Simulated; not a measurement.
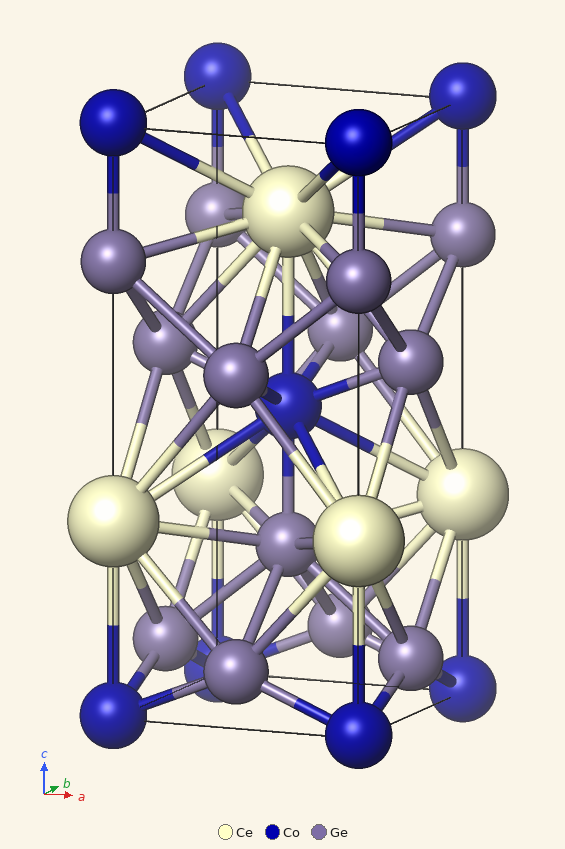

The crystal in a ball-and-stick representation, seen slightly off an axis. One conventional unit cell is framed, with atoms on its boundary repeated.

Cell constants: a = 4.317 Å, b = 4.317 Å, c = 9.777 Å, α = 90.00°, β = 90.00°, γ = 90.00°.

Connected in the drawing: Ce–Co up to 3.58 Å, Ce–Ge up to 3.99 Å, Co–Ge up to 2.94 Å, Ge–Ge up to 2.78 Å (cut-off distances).

The composition is CeCoGe3.

Question: Which Bravais lattice does it have?

Answer: Body-centred tetragonal.

Question: Name the space group.

Answer: I4mm (No. 107), with Ce on 2a, Co on 2a, Ge on 2a and Ge on 4b.

Origin of the cell: a structure as deposited in the Crystallography Open Database. A relaxation with DFT PBE, scalar-relativistic, plane waves, PAW gave the geometry drawn.

Cost: the PBE cell relaxation behind this (5 atoms in its input) took 4.8 min of wall time on 4 threads of Arm Neoverse V2, with a peak memory of 0.93 GiB. The host was shared with other jobs. The program was a development build.
